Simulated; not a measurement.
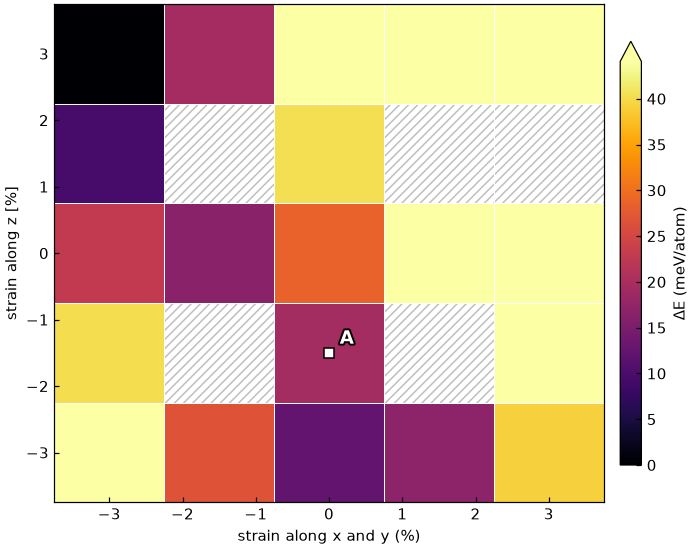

Ta (Fm-3m, No. 225; 1 atom in the cell). The cell is strained homogeneously, by one strain along x and y and another along z, with fractional coordinates fixed (x, y and z along the cube axes). The first coordinate is: strain along x and y; the second: strain along z. Grid: 5 × 5 points. At 5 points there is no value. Points are written as (first, second). Energies: meV/atom, counted from the lowest grid point. The reference cell is the one listed in the database, not relaxed at this level. Method: DFT PBEsol, scalar-relativistic, plane waves, PAW. Settings: cutoff 420 eV, k-mesh 20×20×20, gaussian smearing 0.15 eV, no spin polarisation.

The picture shows one coloured cell a grid point, one colour for all values above the top of the scale, hatched blanks where no value was computed, the point A.

Which way does the force act at A, and how strong is it?

A, at (0.0 %, −1.5 %), is not a stationary point. The computed force is 5.7 meV/atom for each 1 % towards smaller values of strain along x and y and 5.3 meV/atom for each 1 % towards smaller values of strain along z.
